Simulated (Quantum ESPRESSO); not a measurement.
Optical-spectrum calculation of HfS2 (part 2 of 3)

HfS2 (3 atoms in the cell); Kohn-Sham DFT of a periodic cell, EV93, PseudoDojo 0.4.1 SR PBE standard, spin-polarised (Quantum ESPRESSO 7.5); cutoff 789.13 eV, 4×4×3 k-mesh, cold smearing of 0.2 eV, collinear spins. The structure derives from a Materials Project entry.

Geometry of the input (Å; fractional positions):
```
3.6397  0.0000  0.0000
-1.8198  3.1520  0.0000
0.0000  0.0000  6.0556
Hf 0.0023  -0.0022  -0.0010
S  0.3314  0.6653  0.2358
S  0.6702  0.3348  0.7650
```

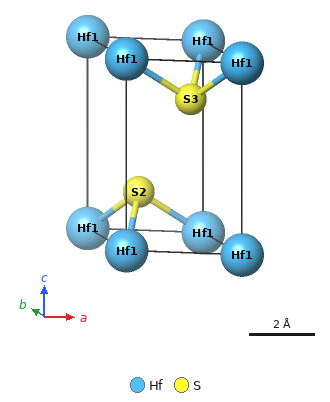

**Figure 1.** The structure as given in the input (ball-and-stick view of the cell of the calculation, seen slightly off an axis; atoms are numbered from 1 in the order of the input).

**Log, continued**
```
   -55.8767 -24.2756 -24.2607 -24.1991  -5.3085  -4.4675   3.4181   3.9516
     4.5249   4.5924   6.0226   6.6153   9.1336  10.5487  10.8702  12.7127
    12.7566  15.3341  15.5984  16.8214  17.4573  18.5257  19.4575  19.6864
    20.2214  20.4822  21.0792  23.7638  24.6772  24.8717  26.1535  26.8901
    28.3350  28.3970  28.7529

          k = 0.0000-0.2887 0.2003 (  3504 PWs)   bands (ev):

   -55.8767 -24.2757 -24.2607 -24.1991  -5.2074  -4.5977   3.6110   3.7928
     4.5452   4.8747   5.9750   6.2676   9.0992  10.5801  10.9363  12.5618
    12.8512  15.2982  15.8059  16.6934  18.3827  18.5096  19.0397  19.3954
    19.4780  20.8032  21.4584  22.1696  25.1492  25.2206  26.2323  28.2768
    28.8239  28.9943  29.3725

          k = 0.0000-0.2887-0.2003 (  3504 PWs)   bands (ev):

   -55.8767 -24.2757 -24.2607 -24.1991  -5.2359  -4.5585   3.3609   3.9465
     4.4934   4.8124   6.0807   6.5364   9.0602  10.5721  11.1738  12.3049
    12.5893  14.9533  15.3868  17.0347  18.1641  18.8525  19.3071  20.1140
    20.2730  20.4601  20.8747  23.6248  23.6997  24.8167  27.0679  27.2735
    27.8216  27.9429  28.3959

          k = 0.2500 0.1443 0.0000 (  3510 PWs)   bands (ev):

   -55.8767 -24.2752 -24.2639 -24.1960  -5.3140  -4.4615   3.4118   3.9517
     4.5021   4.6071   6.0259   6.6153   9.1434  10.5304  10.8761  12.7059
    12.7909  15.3451  15.5810  16.8451  17.4258  18.5484  19.4782  19.6594
    20.1824  20.4939  21.0752  23.7692  24.7052  24.9009  26.1586  26.8798
    28.3094  28.3581  28.7370

          k = 0.2500 0.1443 0.2003 (  3504 PWs)   bands (ev):

   -55.8767 -24.2753 -24.2639 -24.1960  -5.2129  -4.5921   3.6124   3.7849
     4.5199   4.8890   5.9815   6.2723   9.1127  10.5614  10.9332  12.5501
    12.8914  15.2983  15.8100  16.6804  18.3647  18.5237  19.0489  19.3735
    19.4737  20.7812  21.4620  22.2101  25.2046  25.2419  26.2008  28.2651
    28.8379  28.9633  29.3754

          k = 0.2500 0.1443-0.2003 (  3504 PWs)   bands (ev):

   -55.8767 -24.2753 -24.2639 -24.1960  -5.2427  -4.5510   3.3530   3.9492
     4.4693   4.8227   6.0862   6.5440   9.0707  10.5520  11.1762  12.2963
    12.6273  14.9466  15.3855  17.0051  18.1371  18.8676  19.3518  20.1101
    20.2742  20.4777  20.8641  23.6540  23.7133  24.8140  27.0464  27.2255
    27.8539  27.9051  28.3858

          k = 0.2500 0.4330 0.0000 (  3486 PWs)   bands (ev):

   -55.8740 -24.3135 -24.2592 -24.2475  -4.6432  -4.5285   3.2372   3.9241
     4.2612   4.7487   4.9422   5.8294   9.9089  10.6004  11.2705  12.5195
    13.8197  15.0336  16.4624  17.2178  17.5993  17.7444  18.9680  19.4387
    20.7427  21.4652  21.7537  22.8694  24.7530  25.5236  25.5887  26.7848
    27.3155  27.6771  29.1285

          k = 0.2500 0.4330 0.2003 (  3495 PWs)   bands (ev):

   -55.8740 -24.3135 -24.2592 -24.2475  -4.6261  -4.5443   3.1926   3.6831
     4.3723   4.8839   5.1095   5.8173   9.9402  10.3479  11.3143  12.6443
    13.7889  15.5490  15.6760  16.5445  17.1621  18.6522  19.1380  19.7021
    20.3823  20.8846  22.7749  23.5482  23.9833  25.6881  26.4773  27.0111
    27.7441  28.4982  28.8969

          k = 0.2500 0.4330-0.2003 (  3495 PWs)   bands (ev):

   -55.8740 -24.3135 -24.2592 -24.2475  -4.6304  -4.5400   3.1953   3.6801
     4.3709   4.8871   5.1071   5.8175   9.9451  10.3401  11.3161  12.6429
    13.7855  15.5691  15.6895  16.5341  17.1541  18.6689  19.1059  19.6801
    20.4006  20.8797  22.7983  23.5116  23.9995  25.7234  26.4594  27.0102
    27.7676  28.5202  28.8667

          k = 0.2500-0.4330 0.0000 (  3486 PWs)   bands (ev):

   -55.8740 -24.3111 -24.2603 -24.2490  -4.6383  -4.5329   3.2244   3.9309
     4.2772   4.7501   4.9562   5.8169   9.8866  10.6082  11.2570  12.5133
    13.8472  15.0193  16.4843  17.2099  17.6218  17.7168  18.9742  19.4241
    20.7303  21.4902  21.7274  22.8610  24.7559  25.5576  25.6087  26.8049
    27.2659  27.6696  29.1256

          k = 0.2500-0.4330 0.2003 (  3495 PWs)   bands (ev):

   -55.8740 -24.3111 -24.2603 -24.2490  -4.6293  -4.5406   3.1866   3.6898
     4.3867   4.8924   5.1108   5.7992   9.9264  10.3495  11.3022  12.6375
    13.8209  15.5485  15.6771  16.5508  17.1826  18.6326  19.1328  19.6572
    20.4066  20.8591  22.7965  23.5160  23.9903  25.7208  26.4738  27.0276
    27.7294  28.4772  28.8878

          k = 0.2500-0.4330-0.2003 (  3495 PWs)   bands (ev):

   -55.8740 -24.3111 -24.2603 -24.2490  -4.6291  -4.5407   3.1864   3.6900
     4.3865   4.8930   5.1104   5.7991   9.9264  10.3495  11.3023  12.6377
    13.8204  15.5499  15.6752  16.5511  17.1827  18.6330  19.1337  19.6570
    20.4054  20.8597  22.7949  23.5192  23.9889  25.7195  26.4746  27.0288
    27.7290  28.4749  28.8880

          k = 0.2500-0.1443 0.0000 (  3510 PWs)   bands (ev):

   -55.8767 -24.2757 -24.2607 -24.1990  -5.3087  -4.4674   3.4179   3.9520
     4.5249   4.5904   6.0239   6.6151   9.1345  10.5483  10.8712  12.7108
    12.7588  15.3347  15.5974  16.8222  17.4568  18.5266  19.4573  19.6850
    20.2204  20.4826  21.0788  23.7641  24.6786  24.8734  26.1544  26.8891
    28.3342  28.3944  28.7518

          k = 0.2500-0.1443 0.2003 (  3504 PWs)   bands (ev):

   -55.8767 -24.2757 -24.2607 -24.1990  -5.2362  -4.5582   3.3607   3.9468
     4.4915   4.8122   6.0820   6.5363   9.0613  10.5715  11.1755  12.3029
    12.5911  14.9533  15.3864  17.0331  18.1644  18.8539  19.3074  20.1167
    20.2672  20.4640  20.8737  23.6255  23.6997  24.8164  27.0679  27.2723
    27.8231  27.9412  28.3956

          k = 0.2500-0.1443-0.2003 (  3504 PWs)   bands (ev):

   -55.8767 -24.2757 -24.2607 -24.1990  -5.2076  -4.5975   3.6114   3.7924
     4.5436   4.8741   5.9763   6.2677   9.1003  10.5794  10.9376  12.5598
    12.8532  15.2983  15.8063  16.6931  18.3854  18.5073  19.0391  19.3954
    19.4767  20.8033  21.4577  22.1711  25.1510  25.2212  26.2306  28.2769
    28.8231  28.9945  29.3730

          k =-0.5000-0.2887 0.0000 (  3498 PWs)   bands (ev):

   -55.8740 -24.3460 -24.2584 -24.2148  -4.7934  -4.3666   2.5635   4.3206
     4.5568   4.7509   5.3883   5.7514   8.7852  11.3089  11.3769  13.4562
    13.7557  14.4907  15.2621  16.9146  17.7350  17.7590  18.0885  20.1172
    21.2637  22.2670  22.9269  23.6074  24.9917  25.0080  25.5972  25.6509
    26.4390  27.6795  28.8043

          k =-0.5000-0.2887 0.2003 (  3492 PWs)   bands (ev):

   -55.8740 -24.3459 -24.2585 -24.2148  -4.8300  -4.3177   2.4948   3.9914
     4.4855   4.8237   5.8657   5.9452   8.7035  11.2981  11.3966  13.1802
    13.6723  14.4754  14.5316  16.2278  17.6026  18.5294  19.9297  21.0421
    21.1900  21.7447  21.7871  23.3391  24.2215  24.9496  26.1697  26.2619
    27.1556  27.4991  29.6950

          k =-0.5000-0.2887-0.2003 (  3492 PWs)   bands (ev):

   -55.8740 -24.3459 -24.2585 -24.2148  -4.8300  -4.3177   2.4948   3.9914
     4.4855   4.8237   5.8657   5.9452   8.7035  11.2981  11.3966  13.1802
    13.6723  14.4754  14.5316  16.2278  17.6026  18.5294  19.9297  21.0421
    21.1900  21.7447  21.7871  23.3391  24.2215  24.9496  26.1697  26.2619
    27.1556  27.4991  29.6951

          k =-0.5000 0.0000 0.0000 (  3486 PWs)   bands (ev):

   -55.8740 -24.3135 -24.2592 -24.2475  -4.6434  -4.5284   3.2370   3.9257
     4.2582   4.7476   4.9434   5.8299   9.9096  10.5991  11.2719  12.5207
    13.8222  15.0336  16.4593  17.2180  17.5973  17.7453  18.9671  19.4391
    20.7441  21.4651  21.7538  22.8695  24.7524  25.5288  25.5822  26.7834
    27.3167  27.6777  29.1296

          k =-0.5000 0.0000 0.2003 (  3495 PWs)   bands (ev):

   -55.8740 -24.3135 -24.2593 -24.2475  -4.6303  -4.5402   3.1948   3.6811
     4.3684   4.8884   5.1065   5.8181   9.9461  10.3385  11.3175  12.6440
    13.7875  15.5778  15.6793  16.5334  17.1523  18.6694  19.1051  19.6818
    20.3993  20.8811  22.7973  23.5135  23.9989  25.7220  26.4596  27.0096
    27.7681  28.5202  28.8671

          k =-0.5000 0.0000-0.2003 (  3495 PWs)   bands (ev):

   -55.8740 -24.3135 -24.2593 -24.2475  -4.6262  -4.5444   3.1922   3.6838
     4.3699   4.8846   5.1094   5.8180   9.9411  10.3464  11.3156  12.6452
    13.7915  15.5548  15.6690  16.5435  17.1603  18.6523  19.1364  19.7042
    20.3822  20.8854  22.7755  23.5469  23.9841  25.6880  26.4768  27.0092
    27.7449  28.5008  28.8968

          k =-0.5000-0.8660 0.0000 (  3498 PWs)   bands (ev):

   -55.8740 -24.3438 -24.2580 -24.2179  -4.7843  -4.3748   2.5490   4.3402
     4.5817   4.7756   5.3601   5.7509   8.7709  11.3013  11.3660  13.4370
    13.7815  14.4731  15.2294  16.9059  17.7455  17.8047  18.1126  20.1087
    21.2725  22.2750  22.8827  23.5777  25.0122  25.0546  25.5339  25.6640
    26.3845  27.7303  28.7510

          k =-0.5000-0.8660 0.2003 (  3492 PWs)   bands (ev):

   -55.8740 -24.3438 -24.2580 -24.2179  -4.8240  -4.3230   2.4877   4.0127
     4.5099   4.8232   5.8659   5.9233   8.6877  11.2906  11.3882  13.1662
    13.6863  14.5085  14.5251  16.2546  17.5990  18.4784  19.9213  21.0368
    21.1567  21.7434  21.7961  23.3516  24.2085  24.9708  26.1692  26.2625
    27.1711  27.4807  29.6888

          k =-0.5000-0.8660-0.2003 (  3492 PWs)   bands (ev):

   -55.8740 -24.3438 -24.2580 -24.2179  -4.8240  -4.3230   2.4877   4.0127
     4.5099   4.8232   5.8659   5.9233   8.6877  11.2906  11.3882  13.1662
    13.6863  14.5085  14.5251  16.2546  17.5990  18.4784  19.9213  21.0368
    21.1567  21.7434  21.7961  23.3516  24.2085  24.9708  26.1692  26.2625
    27.1711  27.4807  29.6887

          k =-0.5000-0.5774 0.0000 (  3486 PWs)   bands (ev):

   -55.8740 -24.3135 -24.2592 -24.2475  -4.6434  -4.5284   3.2370   3.9257
     4.2582   4.7476   4.9434   5.8299   9.9096  10.5991  11.2719  12.5207
    13.8222  15.0336  16.4593  17.2180  17.5973  17.7453  18.9671  19.4391
    20.7441  21.4651  21.7538  22.8695  24.7524  25.5288  25.5822  26.7834
    27.3167  27.6777  29.1296

          k =-0.5000-0.5774 0.2003 (  3495 PWs)   bands (ev):

   -55.8740 -24.3135 -24.2593 -24.2475  -4.6262  -4.5444   3.1922   3.6838
     4.3699   4.8846   5.1094   5.8180   9.9411  10.3464  11.3156  12.6452
    13.7915  15.5548  15.6690  16.5435  17.1603  18.6523  19.1364  19.7042
    20.3822  20.8854  22.7755  23.5469  23.9841  25.6880  26.4768  27.0092
    27.7449  28.5008  28.8969

          k =-0.5000-0.5774-0.2003 (  3495 PWs)   bands (ev):

   -55.8740 -24.3135 -24.2593 -24.2475  -4.6303  -4.5402   3.1948   3.6811
     4.3684   4.8884   5.1065   5.8181   9.9461  10.3385  11.3175  12.6440
    13.7875  15.5778  15.6793  16.5334  17.1523  18.6694  19.1051  19.6818
    20.3993  20.8811  22.7973  23.5135  23.9989  25.7220  26.4596  27.0096
    27.7681  28.5203  28.8671

          k =-0.2500-0.1443 0.0000 (  3510 PWs)   bands (ev):

   -55.8767 -24.2752 -24.2639 -24.1960  -5.3140  -4.4615   3.4118   3.9517
     4.5021   4.6071   6.0259   6.6153   9.1434  10.5304  10.8761  12.7059
    12.7909  15.3451  15.5810  16.8451  17.4258  18.5484  19.4782  19.6594
    20.1824  20.4939  21.0752  23.7692  24.7052  24.9009  26.1586  26.8798
    28.3094  28.3581  28.7370

          k =-0.2500-0.1443 0.2003 (  3504 PWs)   bands (ev):

   -55.8767 -24.2753 -24.2639 -24.1960  -5.2427  -4.5510   3.3530   3.9492
     4.4693   4.8227   6.0862   6.5440   9.0707  10.5520  11.1762  12.2963
    12.6273  14.9466  15.3855  17.0051  18.1371  18.8676  19.3518  20.1101
    20.2742  20.4777  20.8641  23.6540  23.7133  24.8140  27.0464  27.2255
    27.8539  27.9051  28.3858

          k =-0.2500-0.1443-0.2003 (  3504 PWs)   bands (ev):

   -55.8767 -24.2753 -24.2639 -24.1960  -5.2129  -4.5921   3.6124   3.7849
     4.5199   4.8890   5.9815   6.2723   9.1127  10.5614  10.9332  12.5501
    12.8914  15.2983  15.8100  16.6804  18.3647  18.5237  19.0489  19.3735
    19.4737  20.7812  21.4620  22.2101  25.2046  25.2419  26.2008  28.2651
    28.8379  28.9634  29.3755

          k =-0.2500 0.1443 0.0000 (  3510 PWs)   bands (ev):

   -55.8767 -24.2757 -24.2607 -24.1990  -5.3087  -4.4674   3.4179   3.9520
     4.5249   4.5904   6.0239   6.6151   9.1345  10.5483  10.8712  12.7108
    12.7588  15.3347  15.5974  16.8222  17.4568  18.5266  19.4573  19.6850
    20.2204  20.4826  21.0788  23.7641  24.6786  24.8734  26.1544  26.8891
    28.3342  28.3944  28.7518

          k =-0.2500 0.1443 0.2003 (  3504 PWs)   bands (ev):

   -55.8767 -24.2757 -24.2607 -24.1990  -5.2076  -4.5975   3.6114   3.7924
     4.5436   4.8741   5.9763   6.2677   9.1003  10.5794  10.9376  12.5598
    12.8532  15.2983  15.8063  16.6931  18.3854  18.5073  19.0391  19.3954
    19.4767  20.8033  21.4577  22.1711  25.1510  25.2212  26.2306  28.2769
    28.8231  28.9945  29.3730

          k =-0.2500 0.1443-0.2003 (  3504 PWs)   bands (ev):

   -55.8767 -24.2757 -24.2607 -24.1990  -5.2362  -4.5582   3.3607   3.9468
     4.4915   4.8122   6.0820   6.5363   9.0613  10.5715  11.1755  12.3029
    12.5911  14.9533  15.3864  17.0331  18.1644  18.8539  19.3074  20.1167
    20.2672  20.4640  20.8737  23.6255  23.6997  24.8164  27.0679  27.2723
    27.8231  27.9412  28.3956

          k =-0.2500-0.7217 0.0000 (  3486 PWs)   bands (ev):

   -55.8740 -24.3111 -24.2603 -24.2490  -4.6383  -4.5329   3.2244   3.9309
     4.2772   4.7501   4.9562   5.8169   9.8866  10.6082  11.2570  12.5133
    13.8472  15.0193  16.4843  17.2099  17.6218  17.7168  18.9742  19.4241
    20.7303  21.4902  21.7274  22.8610  24.7559  25.5576  25.6087  26.8049
    27.2659  27.6696  29.1256

          k =-0.2500-0.7217 0.2003 (  3495 PWs)   bands (ev):

   -55.8740 -24.3111 -24.2603 -24.2490  -4.6291  -4.5407   3.1864   3.6900
     4.3865   4.8930   5.1104   5.7991   9.9264  10.3495  11.3023  12.6377
    13.8204  15.5499  15.6752  16.5511  17.1827  18.6330  19.1337  19.6570
    20.4054  20.8597  22.7949  23.5192  23.9889  25.7195  26.4746  27.0288
    27.7290  28.4749  28.8880

          k =-0.2500-0.7217-0.2003 (  3495 PWs)   bands (ev):

   -55.8740 -24.3111 -24.2603 -24.2490  -4.6293  -4.5406   3.1866   3.6898
     4.3867   4.8924   5.1108   5.7992   9.9264  10.3495  11.3022  12.6375
    13.8209  15.5485  15.6771  16.5508  17.1826  18.6326  19.1328  19.6572
    20.4066  20.8591  22.7965  23.5160  23.9903  25.7208  26.4738  27.0276
    27.7294  28.4772  28.8879

          k =-0.2500-0.4330 0.0000 (  3486 PWs)   bands (ev):

   -55.8740 -24.3135 -24.2592 -24.2475  -4.6432  -4.5285   3.2372   3.9241
     4.2612   4.7487   4.9422   5.8294   9.9089  10.6004  11.2705  12.5195
    13.8197  15.0336  16.4624  17.2178  17.5993  17.7444  18.9680  19.4387
    20.7427  21.4652  21.7537  22.8694  24.7530  25.5236  25.5887  26.7848
    27.3155  27.6771  29.1285

          k =-0.2500-0.4330 0.2003 (  3495 PWs)   bands (ev):

   -55.8740 -24.3135 -24.2592 -24.2475  -4.6304  -4.5400   3.1953   3.6801
     4.3709   4.8871   5.1071   5.8175   9.9451  10.3401  11.3161  12.6429
    13.7855  15.5691  15.6895  16.5341  17.1541  18.6689  19.1059  19.6801
    20.4006  20.8797  22.7983  23.5116  23.9995  25.7234  26.4594  27.0102
    27.7676  28.5202  28.8667

          k =-0.2500-0.4330-0.2003 (  3495 PWs)   bands (ev):

   -55.8740 -24.3135 -24.2592 -24.2475  -4.6261  -4.5443   3.1926   3.6831
     4.3723   4.8839   5.1095   5.8173   9.9402  10.3479  11.3143  12.6443
    13.7889  15.5490  15.6760  16.5445  17.1621  18.6522  19.1380  19.7021
    20.3823  20.8846  22.7749  23.5482  23.9833  25.6881  26.4773  27.0111
    27.7441  28.4982  28.8969

 ------ SPIN DOWN ----------

          k = 0.0000 0.0000 0.0000 (  3489 PWs)   bands (ev):

   -55.8795 -24.2909 -24.1812 -24.1771  -5.9008  -4.3633   2.7687   4.2565
     4.2721   6.8539   6.8642   6.9011   9.3644   9.3817  10.1058  12.6148
    12.6622  13.6353  13.8433  17.0392  17.0605  19.4869  21.2333  21.2834
    21.3497  21.6283  21.6736  21.7013  23.2585  23.3177  24.9810  25.6113
    27.1566  28.5833  28.6685

          k = 0.0000 0.0000 0.2003 (  3538 PWs)   bands (ev):

   -55.8795 -24.2910 -24.1812 -24.1771  -5.7993  -4.5359   3.3123   4.2738
     4.2908   5.9548   6.7968   6.8045   9.3461   9.3634  10.3259  12.8139
    12.8570  14.0170  14.7074  17.1114  17.1254  17.7890  20.4319  20.5465
    20.5762  21.2112  21.2148  22.0963  24.7273  24.7765  25.7033  26.4674
    28.3008  28.3235  28.6295

          k = 0.0000 0.0000-0.2003 (  3538 PWs)   bands (ev):

   -55.8795 -24.2910 -24.1812 -24.1771  -5.7993  -4.5359   3.3123   4.2738
     4.2908   5.9548   6.7968   6.8045   9.3461   9.3634  10.3259  12.8139
    12.8570  14.0170  14.7074  17.1114  17.1254  17.7890  20.4319  20.5465
    20.5762  21.2112  21.2148  22.0963  24.7273  24.7765  25.7033  26.4674
    28.3008  28.3235  28.6295

          k = 0.0000 0.2887 0.0000 (  3510 PWs)   bands (ev):

   -55.8767 -24.2756 -24.2607 -24.1991  -5.3085  -4.4676   3.4182   3.9516
     4.5249   4.5924   6.0226   6.6153   9.1337  10.5488  10.8702  12.7127
    12.7566  15.3342  15.5985  16.8215  17.4574  18.5257  19.4576  19.6864
    20.2214  20.4822  21.0792  23.7640  24.6771  24.8718  26.1536  26.8902
    28.3351  28.3970  28.7529

          k = 0.0000 0.2887 0.2003 (  3504 PWs)   bands (ev):

   -55.8767 -24.2757 -24.2607 -24.1991  -5.2360  -4.5585   3.3609   3.9465
     4.4934   4.8124   6.0807   6.5363   9.0603  10.5722  11.1738  12.3049
    12.5893  14.9534  15.3869  17.0348  18.1641  18.8526  19.3071  20.1140
    20.2730  20.4601  20.8747  23.6247  23.6997  24.8168  27.0679  27.2736
    27.8217  27.9429  28.3959

          k = 0.0000 0.2887-0.2003 (  3504 PWs)   bands (ev):

   -55.8767 -24.2757 -24.2607 -24.1991  -5.2075  -4.5978   3.6110   3.7929
     4.5452   4.8747   5.9749   6.2676   9.0993  10.5802  10.9364  12.5618
    12.8512  15.2983  15.8060  16.6935  18.3827  18.5097  19.0398  19.3955
    19.4780  20.8033  21.4584  22.1696  25.1492  25.2208  26.2323  28.2769
    28.8239  28.9944  29.3724

          k = 0.0000-0.5774 0.0000 (  3498 PWs)   bands (ev):

   -55.8740 -24.3438 -24.2580 -24.2179  -4.7840  -4.3752   2.5488   4.3406
     4.5846   4.7771   5.3590   5.7492   8.7702  11.3009  11.3650  13.4329
    13.7789  14.4771  15.2289  16.9068  17.7496  17.8035  18.1127  20.1091
    21.2730  22.2757  22.8821  23.5756  25.0134  25.0564  25.5317  25.6634
    26.3832  27.7305  28.7514

          k = 0.0000-0.5774 0.2003 (  3492 PWs)   bands (ev):

   -55.8740 -24.3438 -24.2580 -24.2179  -4.8238  -4.3232   2.4876   4.0133
     4.5125   4.8235   5.8638   5.9235   8.6867  11.2902  11.3872  13.1613
    13.6877  14.5014  14.5350  16.2557  17.5991  18.4784  19.9208  21.0360
    21.1558  21.7433  21.7985  23.3514  24.2079  24.9724  26.1673  26.2638
    27.1710  27.4800  29.6896

          k = 0.0000-0.5774-0.2003 (  3492 PWs)   bands (ev):

   -55.8740 -24.3438 -24.2580 -24.2179  -4.8238  -4.3232   2.4876   4.0133
     4.5125   4.8235   5.8638   5.9235   8.6867  11.2902  11.3872  13.1613
    13.6877  14.5014  14.5350  16.2557  17.5991  18.4784  19.9208  21.0360
    21.1558  21.7433  21.7985  23.3514  24.2079  24.9724  26.1673  26.2638
    27.1710  27.4800  29.6896

          k = 0.0000-0.2887 0.0000 (  3510 PWs)   bands (ev):
```

The Quantum ESPRESSO run behind this (3 atoms in its input) took 3.6 min (wall time) on one thread of Intel Xeon Platinum 8259CL (Skylake/Cascade Lake). The host was shared with other jobs.
